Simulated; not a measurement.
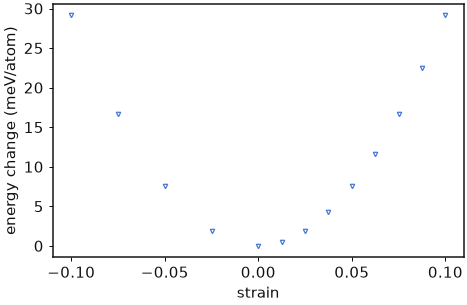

The plot gives the computed energy change against strain.

Calculation: homogeneous strain of a crystal along one Voigt pattern with engineering shear, fractional coordinates fixed, by plane-wave density functional theory with PAW datasets, free energies less that of the undisturbed cell, pressure positive in compression; scalar-relativistic. Level: PBEsol, no spin polarisation.

> For which of these solids was it computed?
A. Ti, P6/mmm (No. 191), 16.5 Å³/atom, strain pattern [0, 0, 0, 0, 0, 1]
B. Rh, Fm-3m (No. 225), 13.8 Å³/atom, strain pattern [1, 0, 0, 0, 0, 0]
C. AlGaAs₂, R3m (No. 160), 22.8 Å³/atom, strain pattern [0, 0, 0, 0, 0, 1]

A, Ti: energy change from 0.00 meV/atom to 29.17 meV/atom. The others give: Rh, energy change from −2.45 meV/atom to 44.66 meV/atom; AlGaAs₂, energy change from 0.00 meV/atom to 15.28 meV/atom.

For Rh, limits of the calculation: reference crystal is not relaxed.

Run times: 23 of the runs behind this (PBEsol single point) took 2.1 to 64 s of wall time each (median 25 s), on one thread of AMD EPYC 9R45 (Zen 5) or Intel Xeon Platinum 8488C (Sapphire Rapids). The hosts were shared with other jobs. The program was a development build.
